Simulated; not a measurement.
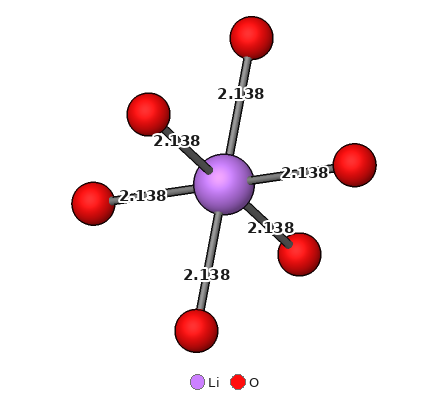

The surroundings of site Li1 (at 0.000, 0.000, 0.000) in LiGaO₂ in space group R-3m, with bond lengths in Å.

The cell is taken from a calculation's input that goes back to an entry of the Crystallography Open Database (an earlier step may have relaxed or displaced it).

```
Li Ga O
1.0
     2.90781    0.00000    0.00000
    -1.45390    2.51824    0.00000
     0.00000    0.00000   14.40878
Li Ga O
3 3 6
Direct
  0.00000 0.00000 0.00000
  0.66667 0.33333 0.33333
  0.33333 0.66667 0.66667
  0.66667 0.33333 0.83333
  0.33333 0.66667 0.16667
  0.00000 0.00000 0.50000
  0.33333 0.66667 0.90814
  0.00000 0.00000 0.75853
  0.00000 0.00000 0.24147
  0.66667 0.33333 0.09186
  0.66667 0.33333 0.57480
  0.33333 0.66667 0.42520
```

Bond valence s = exp((R0 − d)/b), R0 fitted to published crystal structures with b = 0.37 Å; R0 in Å: Li+–O 1.449.

### Calculate the bond-valence sum of Li1 from the bonds drawn.

6 × 0.155 = 0.93 v.u., against a formal valence of 1: a close match.

Further R0 (Å): Ga3+–O 1.718.

### And over the whole structure?

| site | x, y, z | formal valence | bond-valence sum | difference |
| --- | --- | --- | --- | --- |
| Li1 | 0.000, 0.000, 0.000 | +1 | 0.96 | -0.04 |
| Ga1 | 0.667, 0.333, 0.833 | +3 | 2.90 | -0.10 |
| O1 | 0.333, 0.667, 0.908 | −2 | 1.93 | -0.07 |

These sums include all anions within 5 Å. The global instability index (root mean square of the differences over all atoms) is 0.07 v.u.: little strain. The cell was not relaxed for this table, and a volume that is off by a few per cent shifts all sums together.

The r2SCAN single point behind this (4 atoms in its input) took 45 s of wall time on one thread of Arm Neoverse V2. The command was `dft run input.yaml --threads 1 --pin off --max-ram 2560MiB --backend cpu --events-out ev --progress --plain --runs-dir out`. The host was shared, so the time is rough. The program was a development build.
